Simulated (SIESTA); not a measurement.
## Energy of ZrS2 along an even scaling of the cell

System: ZrS2 (3 atoms in the cell).
Method: Kohn-Sham DFT of a periodic cell, LDA, PseudoDojo 0.4 standard, converted to PSML, no spin polarisation (SIESTA 5.4.2).

The 7 runs differ only in the geometry, by an even scaling of the cell at fixed fractional positions. The structure derives from a Materials Project entry.

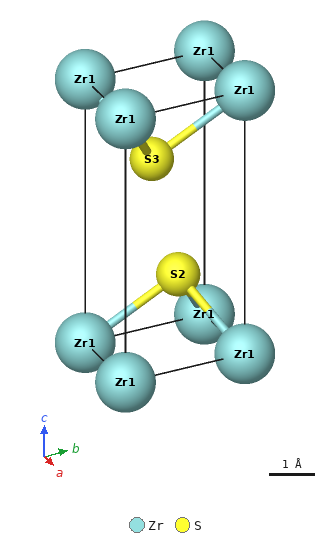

Figure 1. The structure of run 4 (ball-and-stick view of the cell of the calculation, seen slightly off an axis; atoms are numbered from 1 in the order of the input). An atom can appear more than once, as a periodic image.

## Input of run 4
```
SystemName                      ZrS2
SystemLabel                     ZrS2
NumberOfSpecies                 2
NumberOfAtoms                   3
%block ChemicalSpeciesLabel
  1  40 Zr
  2  16 S
%endblock ChemicalSpeciesLabel

LatticeConstant                 1.0 Ang
%block LatticeVectors
     3.6913825498     0.0000000000     0.0000000000
    -1.8456912749     3.1968310632     0.0000000000
     0.0000000000     0.0000000000     6.0410770100
%endblock LatticeVectors
AtomicCoordinatesFormat         Fractional
%block AtomicCoordinatesAndAtomicSpecies
     0.0000000000     0.0000000000     0.0000000000  1  Zr
     0.3333333333     0.6666666667     0.2379099700  2  S
     0.6666666667     0.3333333333     0.7620900300  2  S
%endblock AtomicCoordinatesAndAtomicSpecies

%block kgrid.MonkhorstPack
    8   0   0  0.0
    0   8   0  0.0
    0   0   5  0.0
%endblock kgrid.MonkhorstPack
XC.Functional                   LDA
XC.Authors                      PW92
PAO.BasisSize                   DZP
PAO.EnergyShift                 0.003 Ry
Mesh.Cutoff                     800 Ry
OccupationFunction              FD
ElectronicTemperature           0.05 eV
MaxSCFIterations                120
SCF.MustConverge                false
SCF.Mixer.Method                Pulay
SCF.Mixer.Weight                0.25
SCF.Mixer.History               8
SCF.DM.Tolerance                5.0e-05
SCF.H.Tolerance                 1.0e-03 eV
WriteForces                     true
Charge.Mulliken                 end
%block PAO.Basis
  Zr 5
  n=4 0 2
    3.504 0.000
  n=5 0 2
    8.951 0.000
  n=4 1 2
    4.065 0.000
  n=5 1 1
    8.951
  n=4 2 2
    7.326 0.000
%endblock PAO.Basis
```

Command:
```bash
siesta ZrS2.fdf > ZrS2.out 2>&1
```

Run 6 differs from it as follows:
```diff
-     3.6913825498     0.0000000000     0.0000000000
-    -1.8456912749     3.1968310632     0.0000000000
-     0.0000000000     0.0000000000     6.0410770100
+     3.7399589434     0.0000000000     0.0000000000
+    -1.8699794717     3.2388994541     0.0000000000
+     0.0000000000     0.0000000000     6.1205739819
```

## Results, with one run withheld

| run | volume per atom (Å³) | free energy per atom, from the lowest run given (meV) | pressure (GPa) | gap on the mesh (eV) |
| --- | --- | --- | --- | --- |
| 1 | 22.337 | 3.98 | 2.46 | 0.75 |
| 2 | 22.813 | 0.00 | 0.27 | 0.77 |
| 3 | 23.288 | 2.20 | −1.71 | 0.79 |
| 4 | 23.763 | 9.97 | −3.49 | 0.80 |
| 5 | 24.238 | 22.76 | −5.09 | 0.81 |
| 6 | 24.714 | ? | ? | ? |
| 7 | 25.189 | 61.46 | −7.84 | 0.83 |

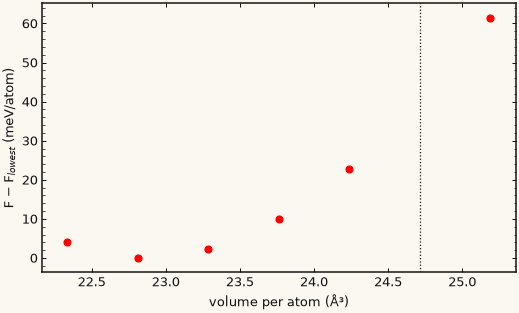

Figure 2. Free energy per atom of the runs given; the dotted line marks run 6.

Fit the runs given and predict run 6.

A cubic polynomial in V^(−2/3) (the Birch–Murnaghan form), fitted to the 6 runs given, misses them by at most 0.01 meV per atom. With x = V^(−2/3) − 0.12163 Å⁻², it reads F = 6.2577 − 5100.5 x + 1.0298e+06 x² + 2.7259e+05 x³ (meV per atom). At run 6 it gives 40.09 meV per atom, and the run itself gives 40.08. The slope of the fit gives a pressure −dF/dV of −6.55 GPa there, and the run prints −6.54 GPa. The fit has its minimum at 22.873 Å³ per atom, where V d²F/dV² gives 98.9 GPa. Cell shape and fractional positions are held, so this is the stiffness under even scaling; the relaxed bulk modulus wasn't computed and can be far lower in a crystal of layers, chains or molecules like this one. The gap on the mesh goes, without turning, from 0.75 eV in run 1 to 0.83 eV in run 7; run 6 has 0.82 eV. These are gaps of this functional on this mesh, which can miss the band edges; they aren't the measured gap.

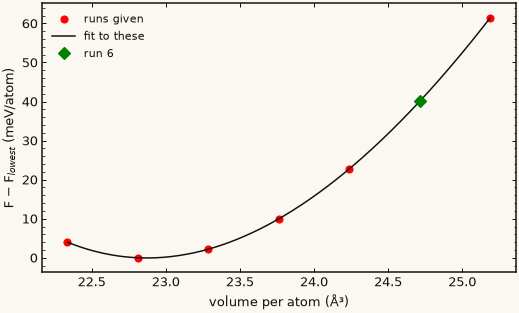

Figure 3. The fit and the withheld run.

## Some lines of the output (run 6)
```
[...]
outcell: Cell volume (Ang**3)        :     74.1407
stepf: Fermi-Dirac step function
siesta: Etot    =     -1982.660680
siesta: FreeEng =     -1982.660680
        iscf     Eharris(eV)        E_KS(eV)     FreeEng(eV)     dDmax    Ef(eV) dHmax(eV)
siesta: E_KS(eV) =            -1984.8206
siesta: E_KS - E_eggbox =     -1984.8206
siesta: Etot    =     -1984.820602
siesta: FreeEng =     -1984.820617
siesta:         Fermi =      -5.976127
siesta: Cell volume =         74.140661 Ang**3
    Orbital volume contribution        =           2.959491 eV
```

Notes: Points of doubt noted for this run: mulliken charges of long orbitals. With a small basis of atomic orbitals these values can differ much from converged plane-wave results.

Timing: 7 timed runs behind this (LDA single point; inputs of 3 atoms) took 39 to 45 s of wall time each (median 41 s), on one thread of Arm Neoverse V2. The hosts were shared with other jobs.
